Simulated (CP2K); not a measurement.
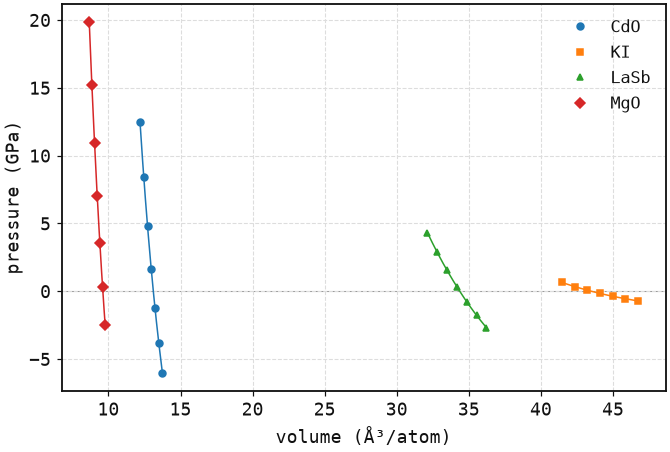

How it was computed, with CP2K 2026.2: DFT in Gaussian orbitals with a plane-wave density, no spin polarisation; energies at scaled volumes of the given cell, shape and fractions fixed, counted from the fit's minimum, third-order Birch-Murnaghan fit. Level: PBEsol.

- occupations: Fermi–Dirac
- potentials: GTH PBE with UZH TZVP basis

Pressure against volume, with one curve for each compound, for CdO, KI, LaSb and MgO (all in space group Fm-3m (No. 225)).

Settings that differ: CdO: density cutoff 8160 eV, k mesh 10×10×10, smearing width 0.05 eV; KI: density cutoff 6120 eV, k mesh 7×7×7, smearing width 0.05 eV; LaSb: density cutoff 6120 eV, k mesh 7×7×7, smearing width 0.0259 eV; MgO: density cutoff 19000 eV, k mesh 11×11×11, smearing width 0.05 eV.

The fitted equilibrium volumes, smallest first, are MgO 9.611, CdO 13.114, LaSb 34.360, KI 43.455 Å³/atom. The fitted bulk moduli, smallest first, are KI 12.0, LaSb 56.6, CdO 143.1, MgO 156.3 GPa. For CdO, the pressure falls from 12.45 GPa at volume 12.19 Å³/atom to −6.06 GPa at 13.75 Å³/atom, and changes sign near 13.12 Å³/atom. For KI, the pressure falls from 0.64 GPa at volume 41.45 Å³/atom to −0.73 GPa at 46.74 Å³/atom, and changes sign near 43.47 Å³/atom. For LaSb, the pressure falls from 4.32 GPa at volume 32.12 Å³/atom to −2.70 GPa at 36.22 Å³/atom, and changes sign near 34.37 Å³/atom.

Timing: 4 timed runs behind this (PBEsol equation of state; inputs of 2 atoms) took 5.7 to 14 min of wall time each, on one thread of various AMD EPYC, Arm Neoverse and Intel Xeon processors. The hosts were shared with other jobs, which can slow a run.
